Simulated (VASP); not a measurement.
## Electronic-structure run of Bi₂Se₃ (part 1 of 2)

- system: Bi₂Se₃ (R-3m, 5 atoms in the cell)
- method: Kohn-Sham DFT of a periodic cell, PBE, VASP PAW PBE potentials, recommended, no spin polarisation (VASP 6.6.1)

The structure derives from an entry of the Crystallography Open Database.

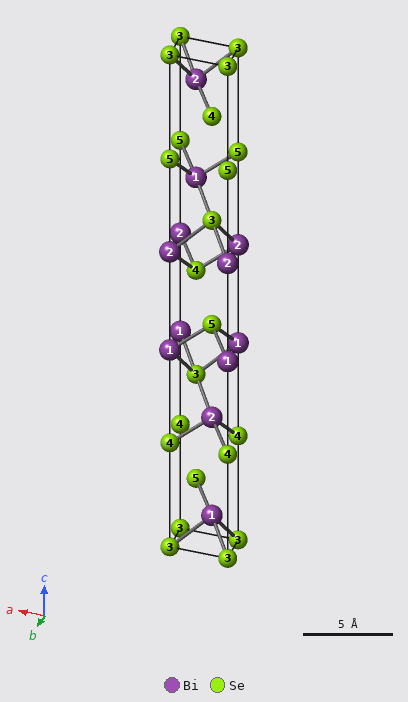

Fig. 1: The input geometry (ball-and-stick view of the cell 3 times as large as that of the calculation, set on its symmetry axes, seen at an oblique angle; atoms are numbered from 1 in the order of the input). An atom can appear more than once, as a periodic image. Near neighbours in the periodic cell (some may lie outside the picture): Bi has 6 Se at 2.86 to 3.06 Å; Se has 6 Bi at 3.06 Å; Se has 3 Bi at 2.86 Å.

### Key numbers

| quantity | value |
| --- | --- |
| outcome | converged |
| space group (tolerance 0.01 Å) | R-3m (166) |
| electrons treated | 48 |
| free energy | −20.1406 eV |
| gap on the k-point mesh | 0.19 eV |
| gap on the band path | 0.19 eV |
| pressure | 2.86 GPa |
| largest force (length of the vector) | 0.087 eV/Å |
| hardware | 2 threads of AMD EPYC (Zen 5), 192 GiB of memory available, shared host |
| wall time | 55 min (CPU time 1.8 h) |
| peak memory | 1.4 GiB |

Spin–orbit coupling is left out, which matters for Bi.

### INCAR
```
SYSTEM = Bi2Se3
  PREC = Accurate
  ENCUT = 520
  EDIFF = 1E-6
  ISMEAR = 0
  SIGMA = 0.03
  LREAL = .False.
  LASPH = .True.
  NELM = 80
  ALGO = Fast
  ISIF = 2
  LWAVE = .False.
  LCHARG = .False.
  GGA = PE
  KPAR = 2
```

### KPOINTS
```
Automatic mesh
0
Gamma
  9 9 8
  0 0 0
```

### KPOINTS_OPT
```
explicit points
258
Reciprocal
 0.0000000000  0.0000000000  0.0000000000 1
 0.0263157895  0.0000000000  0.0000000000 1
 0.0526315789  0.0000000000  0.0000000000 1
 0.0789473684  0.0000000000  0.0000000000 1
 0.1052631579  0.0000000000  0.0000000000 1
 0.1315789474  0.0000000000  0.0000000000 1
 0.1578947368  0.0000000000  0.0000000000 1
 0.1842105263  0.0000000000  0.0000000000 1
 0.2105263158  0.0000000000  0.0000000000 1
 0.2368421053  0.0000000000  0.0000000000 1
 0.2631578947  0.0000000000  0.0000000000 1
 0.2894736842  0.0000000000  0.0000000000 1
 0.3157894737  0.0000000000  0.0000000000 1
 0.3421052632  0.0000000000  0.0000000000 1
 0.3684210526  0.0000000000  0.0000000000 1
 0.3947368421  0.0000000000  0.0000000000 1
 0.4210526316  0.0000000000  0.0000000000 1
 0.4473684211  0.0000000000  0.0000000000 1
 0.4736842105  0.0000000000  0.0000000000 1
 0.5000000000  0.0000000000  0.0000000000 1
 0.5000000000  0.0000000000  0.0000000000 1
 0.5000000000  0.0093227649 -0.0093227649 1
 0.5000000000  0.0186455297 -0.0186455297 1
 0.5000000000  0.0279682946 -0.0279682946 1
 0.5000000000  0.0372910595 -0.0372910595 1
 0.5000000000  0.0466138243 -0.0466138243 1
 0.5000000000  0.0559365892 -0.0559365892 1
 0.5000000000  0.0652593541 -0.0652593541 1
 0.5000000000  0.0745821189 -0.0745821189 1
 0.5000000000  0.0839048838 -0.0839048838 1
 0.5000000000  0.0932276487 -0.0932276487 1
 0.5000000000  0.1025504136 -0.1025504136 1
 0.5000000000  0.1118731784 -0.1118731784 1
 0.5000000000  0.1211959433 -0.1211959433 1
 0.5000000000  0.1305187082 -0.1305187082 1
 0.5000000000  0.1398414730 -0.1398414730 1
 0.5000000000  0.1491642379 -0.1491642379 1
 0.5000000000  0.1584870028 -0.1584870028 1
 0.5000000000  0.1678097676 -0.1678097676 1
 0.5000000000  0.1771325325 -0.1771325325 1
 0.8228674675  0.5000000000  0.1771325325 1
 0.8058744429  0.5000000000  0.1941255571 1
 0.7888814183  0.5000000000  0.2111185817 1
 0.7718883937  0.5000000000  0.2281116063 1
 0.7548953691  0.5000000000  0.2451046309 1
 0.7379023445  0.5000000000  0.2620976555 1
 0.7209093199  0.5000000000  0.2790906801 1
 0.7039162953  0.5000000000  0.2960837047 1
 0.6869232707  0.5000000000  0.3130767293 1
 0.6699302461  0.5000000000  0.3300697539 1
 0.6529372214  0.5000000000  0.3470627786 1
 0.6359441968  0.5000000000  0.3640558032 1
 0.6189511722  0.5000000000  0.3810488278 1
 0.6019581476  0.5000000000  0.3980418524 1
 0.5849651230  0.5000000000  0.4150348770 1
 0.5679720984  0.5000000000  0.4320279016 1
 0.5509790738  0.5000000000  0.4490209262 1
 0.5339860492  0.5000000000  0.4660139508 1
 0.5169930246  0.5000000000  0.4830069754 1
 0.5000000000  0.5000000000  0.5000000000 1
 0.5000000000  0.5000000000  0.5000000000 1
 0.4736842105  0.4736842105  0.4736842105 1
 0.4473684211  0.4473684211  0.4473684211 1
 0.4210526316  0.4210526316  0.4210526316 1
 0.3947368421  0.3947368421  0.3947368421 1
 0.3684210526  0.3684210526  0.3684210526 1
 0.3421052632  0.3421052632  0.3421052632 1
 0.3157894737  0.3157894737  0.3157894737 1
 0.2894736842  0.2894736842  0.2894736842 1
 0.2631578947  0.2631578947  0.2631578947 1
 0.2368421053  0.2368421053  0.2368421053 1
 0.2105263158  0.2105263158  0.2105263158 1
 0.1842105263  0.1842105263  0.1842105263 1
 0.1578947368  0.1578947368  0.1578947368 1
 0.1315789474  0.1315789474  0.1315789474 1
 0.1052631579  0.1052631579  0.1052631579 1
 0.0789473684  0.0789473684  0.0789473684 1
 0.0526315789  0.0526315789  0.0526315789 1
 0.0263157895  0.0263157895  0.0263157895 1
 0.0000000000  0.0000000000  0.0000000000 1
 0.0000000000  0.0000000000  0.0000000000 1
 0.0178192772  0.0000000000 -0.0178192772 1
 0.0356385543  0.0000000000 -0.0356385543 1
 0.0534578315  0.0000000000 -0.0534578315 1
 0.0712771087  0.0000000000 -0.0712771087 1
 0.0890963859  0.0000000000 -0.0890963859 1
 0.1069156630  0.0000000000 -0.1069156630 1
 0.1247349402  0.0000000000 -0.1247349402 1
 0.1425542174  0.0000000000 -0.1425542174 1
 0.1603734946  0.0000000000 -0.1603734946 1
 0.1781927717  0.0000000000 -0.1781927717 1
 0.1960120489  0.0000000000 -0.1960120489 1
 0.2138313261  0.0000000000 -0.2138313261 1
 0.2316506033  0.0000000000 -0.2316506033 1
 0.2494698804  0.0000000000 -0.2494698804 1
 0.2672891576  0.0000000000 -0.2672891576 1
 0.2851084348  0.0000000000 -0.2851084348 1
 0.3029277120  0.0000000000 -0.3029277120 1
 0.3207469891  0.0000000000 -0.3207469891 1
 0.3385662663  0.0000000000 -0.3385662663 1
 0.6614337337  0.3385662663  0.0000000000 1
 0.6529372214  0.3470627786  0.0000000000 1
 0.6444407091  0.3555592909  0.0000000000 1
 0.6359441968  0.3640558032  0.0000000000 1
 0.6274476845  0.3725523155  0.0000000000 1
 0.6189511722  0.3810488278  0.0000000000 1
 0.6104546599  0.3895453401  0.0000000000 1
 0.6019581476  0.3980418524  0.0000000000 1
 0.5934616353  0.4065383647  0.0000000000 1
 0.5849651230  0.4150348770  0.0000000000 1
 0.5764686107  0.4235313893  0.0000000000 1
 0.5679720984  0.4320279016  0.0000000000 1
 0.5594755861  0.4405244139  0.0000000000 1
 0.5509790738  0.4490209262  0.0000000000 1
 0.5424825615  0.4575174385  0.0000000000 1
 0.5339860492  0.4660139508  0.0000000000 1
 0.5254895369  0.4745104631  0.0000000000 1
 0.5169930246  0.4830069754  0.0000000000 1
 0.5084965123  0.4915034877  0.0000000000 1
 0.5000000000  0.5000000000  0.0000000000 1
 0.5000000000  0.5000000000  0.0000000000 1
 0.5084965123  0.5084965123  0.0093227649 1
 0.5169930246  0.5169930246  0.0186455297 1
 0.5254895369  0.5254895369  0.0279682946 1
 0.5339860492  0.5339860492  0.0372910595 1
 0.5424825615  0.5424825615  0.0466138243 1
 0.5509790738  0.5509790738  0.0559365892 1
 0.5594755861  0.5594755861  0.0652593541 1
 0.5679720984  0.5679720984  0.0745821189 1
 0.5764686107  0.5764686107  0.0839048838 1
 0.5849651230  0.5849651230  0.0932276487 1
 0.5934616353  0.5934616353  0.1025504136 1
 0.6019581476  0.6019581476  0.1118731784 1
 0.6104546599  0.6104546599  0.1211959433 1
 0.6189511722  0.6189511722  0.1305187082 1
 0.6274476845  0.6274476845  0.1398414730 1
 0.6359441968  0.6359441968  0.1491642379 1
 0.6444407091  0.6444407091  0.1584870028 1
 0.6529372214  0.6529372214  0.1678097676 1
 0.6614337337  0.6614337337  0.1771325325 1
 0.6614337337  0.6614337337  0.1771325325 1
 0.6529372214  0.6529372214  0.1941255571 1
 0.6444407091  0.6444407091  0.2111185817 1
 0.6359441968  0.6359441968  0.2281116063 1
 0.6274476845  0.6274476845  0.2451046309 1
 0.6189511722  0.6189511722  0.2620976555 1
 0.6104546599  0.6104546599  0.2790906801 1
 0.6019581476  0.6019581476  0.2960837047 1
 0.5934616353  0.5934616353  0.3130767293 1
 0.5849651230  0.5849651230  0.3300697539 1
 0.5764686107  0.5764686107  0.3470627786 1
 0.5679720984  0.5679720984  0.3640558032 1
 0.5594755861  0.5594755861  0.3810488278 1
 0.5509790738  0.5509790738  0.3980418524 1
 0.5424825615  0.5424825615  0.4150348770 1
 0.5339860492  0.5339860492  0.4320279016 1
 0.5254895369  0.5254895369  0.4490209262 1
 0.5169930246  0.5169930246  0.4660139508 1
 0.5084965123  0.5084965123  0.4830069754 1
 0.5000000000  0.5000000000  0.5000000000 1
 0.5000000000  0.0000000000  0.0000000000 1
 0.5169930246  0.0178192772  0.0178192772 1
 0.5339860492  0.0356385543  0.0356385543 1
 0.5509790738  0.0534578315  0.0534578315 1
 0.5679720984  0.0712771087  0.0712771087 1
 0.5849651230  0.0890963859  0.0890963859 1
 0.6019581476  0.1069156630  0.1069156630 1
 0.6189511722  0.1247349402  0.1247349402 1
 0.6359441968  0.1425542174  0.1425542174 1
 0.6529372214  0.1603734946  0.1603734946 1
 0.6699302461  0.1781927717  0.1781927717 1
 0.6869232707  0.1960120489  0.1960120489 1
 0.7039162953  0.2138313261  0.2138313261 1
 0.7209093199  0.2316506033  0.2316506033 1
 0.7379023445  0.2494698804  0.2494698804 1
 0.7548953691  0.2672891576  0.2672891576 1
 0.7718883937  0.2851084348  0.2851084348 1
 0.7888814183  0.3029277120  0.3029277120 1
 0.8058744429  0.3207469891  0.3207469891 1
 0.8228674675  0.3385662663  0.3385662663 1
 0.0000000000  0.0000000000  0.0000000000 1
 0.0039562700 -0.0039562700  0.0000000000 1
-0.0039562700  0.0039562700  0.0000000000 1
 0.0115391300 -0.0115391300  0.0000000000 1
-0.0115391300  0.0115391300  0.0000000000 1
 0.0022841600  0.0022841600 -0.0045683100 1
-0.0022841600 -0.0022841600  0.0045683100 1
 0.0066621200  0.0066621200 -0.0133242400 1
-0.0066621200 -0.0066621200  0.0133242400 1
 0.0182302400  0.0182302400  0.0182302400 1
-0.0182302400 -0.0182302400 -0.0182302400 1
 0.0531715400  0.0531715400  0.0531715400 1
-0.0531715400 -0.0531715400 -0.0531715400 1
 0.8228674700  0.5000000000  0.1771325300 1
 0.8268237400  0.4960437300  0.1771325300 1
 0.8189111900  0.5039562700  0.1771325300 1
 0.8344066000  0.4884608700  0.1771325300 1
 0.8113283400  0.5115391300  0.1771325300 1
 0.8251516200  0.5022841600  0.1725642200 1
 0.8205833100  0.4977158400  0.1817008400 1
 0.8295295900  0.5066621200  0.1638082900 1
 0.8162053500  0.4933378800  0.1904567700 1
 0.8410977100  0.5182302400  0.1953627800 1
 0.8046372200  0.4817697600  0.1589022900 1
 0.8760390100  0.5531715400  0.2303040800 1
 0.7696959200  0.4468284600  0.1239609900 1
 0.5000000000  0.1771325300 -0.1771325300 1
 0.5039562700  0.1731762600 -0.1771325300 1
 0.4960437300  0.1810888100 -0.1771325300 1
 0.5115391300  0.1655934000 -0.1771325300 1
 0.4884608700  0.1886716600 -0.1771325300 1
 0.5022841600  0.1794166900 -0.1817008400 1
 0.4977158400  0.1748483800 -0.1725642200 1
 0.5066621200  0.1837946500 -0.1904567700 1
 0.4933378800  0.1704704100 -0.1638082900 1
 0.5182302400  0.1953627800 -0.1589022900 1
 0.4817697600  0.1589022900 -0.1953627800 1
 0.5531715400  0.2303040800 -0.1239609900 1
 0.4468284600  0.1239609900 -0.2303040800 1
 0.5000000000  0.5000000000  0.0000000000 1
 0.5039562700  0.4960437300  0.0000000000 1
 0.4960437300  0.5039562700  0.0000000000 1
 0.5115391300  0.4884608700  0.0000000000 1
 0.4884608700  0.5115391300  0.0000000000 1
 0.5022841600  0.5022841600 -0.0045683100 1
 0.4977158400  0.4977158400  0.0045683100 1
 0.5066621200  0.5066621200 -0.0133242400 1
 0.4933378800  0.4933378800  0.0133242400 1
 0.5182302400  0.5182302400  0.0182302400 1
 0.4817697600  0.4817697600 -0.0182302400 1
 0.5531715400  0.5531715400  0.0531715400 1
 0.4468284600  0.4468284600 -0.0531715400 1
 0.5000000000  0.0000000000  0.0000000000 1
 0.5039562700 -0.0039562700  0.0000000000 1
 0.4960437300  0.0039562700  0.0000000000 1
 0.5115391300 -0.0115391300  0.0000000000 1
 0.4884608700  0.0115391300  0.0000000000 1
 0.5022841600  0.0022841600 -0.0045683100 1
 0.4977158400 -0.0022841600  0.0045683100 1
 0.5066621200  0.0066621200 -0.0133242400 1
 0.4933378800 -0.0066621200  0.0133242400 1
 0.5182302400  0.0182302400  0.0182302400 1
 0.4817697600 -0.0182302400 -0.0182302400 1
 0.5531715400  0.0531715400  0.0531715400 1
 0.4468284600 -0.0531715400 -0.0531715400 1
 0.8228674700  0.3385662700  0.3385662700 1
 0.8268237400  0.3346099900  0.3385662700 1
 0.8189111900  0.3425225400  0.3385662700 1
 0.8344066000  0.3270271400  0.3385662700 1
 0.8113283400  0.3501054000  0.3385662700 1
 0.8251516200  0.3408504200  0.3339979600 1
 0.8205833100  0.3362821100  0.3431345800 1
 0.8295295900  0.3452283900  0.3252420300 1
 0.8162053500  0.3319041500  0.3518905100 1
 0.8410977100  0.3567965100  0.3567965100 1
 0.8046372200  0.3203360200  0.3203360200 1
 0.8760390100  0.3917378100  0.3917378100 1
 0.7696959200  0.2853947200  0.2853947200 1
```

### POSCAR
```
Bi2Se3                                  
1.0
    2.0657032239      1.1926343123      9.5275858700
   -2.0657032239      1.1926343123      9.5275858700
    0.0000000000     -2.3852686248      9.5275858700
  Bi              Se            
     2     3
Direct
     0.4002905472867084    0.4002905472867084    0.4002905472867084
     0.5997094527132916    0.5997094527132916    0.5997094527132916
     0.0000000000000000    0.0000000000000000    0.0000000000000000
     0.2114513455103761    0.2114513455103761    0.2114513455103761
     0.7885486544896239    0.7885486544896239    0.7885486544896239
```

Run as:
```bash
cat potpaw_PBE.64/Bi_d/POTCAR potpaw_PBE.64/Se/POTCAR > POTCAR
mpirun -np 2 vasp_std > vasp.out
```

### OSZICAR
```
N       E                     dE             d eps       ncg     rms          rms(c)
DAV:   1     0.476043107694E+03    0.47604E+03   -0.23334E+04 10360   0.178E+03
DAV:   2     0.383694678558E+02   -0.43767E+03   -0.42688E+03 10880   0.447E+02
DAV:   3    -0.181499307888E+02   -0.56519E+02   -0.53587E+02 13492   0.165E+02
DAV:   4    -0.208005154522E+02   -0.26506E+01   -0.26151E+01 11916   0.352E+01
DAV:   5    -0.209186793702E+02   -0.11816E+00   -0.11790E+00 14680   0.757E+00    0.522E+00
RMM:   6    -0.201078008665E+02    0.81088E+00   -0.19080E+00 12306   0.580E+00    0.304E+00
RMM:   7    -0.201433852765E+02   -0.35584E-01   -0.85020E-01 14655   0.336E+00    0.177E+00
RMM:   8    -0.201428499404E+02    0.53534E-03   -0.10723E-01 12703   0.223E+00    0.428E-01
RMM:   9    -0.201395634633E+02    0.32865E-02   -0.24966E-02 13394   0.115E+00    0.738E-02
RMM:  10    -0.201404485490E+02   -0.88509E-03   -0.89198E-03 16344   0.541E-01    0.509E-02
RMM:  11    -0.201405451032E+02   -0.96554E-04   -0.10091E-03 15973   0.189E-01    0.220E-02
RMM:  12    -0.201405624095E+02   -0.17306E-04   -0.35872E-04 14672   0.904E-02    0.123E-02
RMM:  13    -0.201405625675E+02   -0.15801E-06   -0.78599E-05 15256   0.491E-02    0.275E-03
RMM:  14    -0.201405638964E+02   -0.13289E-05   -0.17760E-05 13229   0.198E-02    0.145E-03
RMM:  15    -0.201405644343E+02   -0.53789E-06   -0.32357E-06  8477   0.100E-02
   1 F= -.20140564E+02 E0= -.20140564E+02  d E =-.235640E-08
       N       E                     dE             ncg
DAV:   1     0.208991636134E+05   -0.15892E+06    10360
DAV:   2    -0.598473079150E+05   -0.80746E+05    10812
DAV:   3    -0.703288110211E+05   -0.10482E+05    13492
DAV:   4    -0.708667236522E+05   -0.53791E+03    11748
DAV:   5    -0.708936444726E+05   -0.26921E+02    14784
DAV:   6    -0.708941216337E+05   -0.47716E+00    13412
DAV:   7    -0.708941406941E+05   -0.19060E-01    15060
DAV:   8    -0.708941411335E+05   -0.43946E-03    12980
DAV:   9    -0.708941411571E+05   -0.23541E-04     8164
DAV:  10    -0.708941411594E+05   -0.23224E-05     7212
DAV:  11    -0.708941411602E+05   -0.78815E-06     7096
       N       E                     dE             ncg
DAV:   1     0.126205271008E+06   -0.89176E+05     4088
DAV:   2     0.939395930113E+05   -0.32266E+05     4408
DAV:   3     0.900771169870E+05   -0.38625E+04     5140
DAV:   4     0.898933456851E+05   -0.18377E+03     4688
DAV:   5     0.898848948590E+05   -0.84508E+01     5784
DAV:   6     0.898847173763E+05   -0.17748E+00     5364
DAV:   7     0.898847124473E+05   -0.49290E-02     5852
DAV:   8     0.898847123213E+05   -0.12602E-03     4976
DAV:   9     0.898847123171E+05   -0.42506E-05     2972
DAV:  10     0.898847123164E+05   -0.69362E-06     2868
```

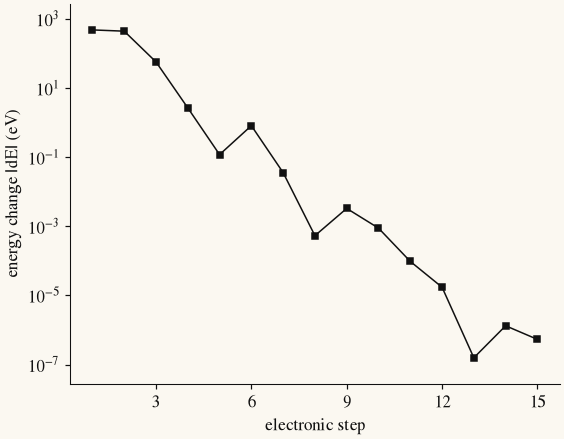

Fig. 2: Convergence of the self-consistent field: energy change |dE| against the electronic step. It takes 15 electronic steps. The density is held fixed in the first few steps, and dE rises again when its update begins.

### Parts of OUTCAR
```
SYSTEM = Bi2Se3
   PREC = Accurate
   ENCUT = 520
   EDIFF = 1E-6
   ISMEAR = 0
   LREAL = .False.
   LASPH = .True.
   NELM = 80
   ISIF = 2
   GGA = PE

 ion  position               nearest neighbor table
   1  0.400  0.400  0.400-   5 2.86   5 2.86   5 2.86   3 3.06   3 3.06   3 3.06
   2  0.600  0.600  0.600-   4 2.86   4 2.86   4 2.86   3 3.06   3 3.06   3 3.06
   3  0.000  0.000  0.000-   2 3.06   1 3.06   2 3.06   2 3.06   1 3.06   1 3.06
   4  0.211  0.211  0.211-   2 2.86   2 2.86   2 2.86
   5  0.789  0.789  0.789-   1 2.86   1 2.86   1 2.86

  LATTYP: Found a trigonal (rhomboedric) cell.
 ALAT       =     9.8216291379
 COS(alpha) =     0.9115294377

  Lattice vectors:

 A1 = (   2.0657032239,   1.1926343123,   9.5275858700)
 A2 = (  -2.0657032239,   1.1926343123,   9.5275858700)
 A3 = (   0.0000000000,  -2.3852686248,   9.5275858700)

Analysis of symmetry for initial positions (statically):
=====================================================================
 Subroutine PRICEL returns:
 Original cell was already a primitive cell.

 Routine SETGRP: Setting up the symmetry group for a
 trigonal (rhombohedral) supercell.

 Subroutine GETGRP returns: Found 12 space group operations
 (whereof 12 operations were pure point group operations)
 out of a pool of 12 trial point group operations.

The static configuration has the point symmetry D_3d.

Analysis of symmetry for dynamics (positions and initial velocities):
=====================================================================
 Subroutine PRICEL returns:
 Original cell was already a primitive cell.

 Routine SETGRP: Setting up the symmetry group for a
 trigonal (rhombohedral) supercell.

 Subroutine GETGRP returns: Found 12 space group operations
 (whereof 12 operations were pure point group operations)
 out of a pool of 12 trial point group operations.

The dynamic configuration has the point symmetry D_3d.

 Subroutine INISYM returns: Found 12 space group operations
 (whereof 12 operations are pure point group operations),
 and found     1 'primitive' translations

----------------------------------------------------------------------------------------

                                     Primitive cell

  volume of cell :     140.8346

  direct lattice vectors                    reciprocal lattice vectors
     2.065703224  1.192634312  9.527585870     0.242048322  0.139746664  0.034986127
    -2.065703224  1.192634312  9.527585870    -0.242048322  0.139746664  0.034986127
     0.000000000 -2.385268625  9.527585870     0.000000000 -0.279493328  0.034986127

  length of vectors
     9.821629138  9.821629138  9.821629138     0.281674546  0.281674546  0.281674546

  position of ions in fractional coordinates (direct lattice)
     0.400290547  0.400290547  0.400290547
     0.599709453  0.599709453  0.599709453
     0.000000000  0.000000000  0.000000000
     0.211451346  0.211451346  0.211451346
     0.788548654  0.788548654  0.788548654
```
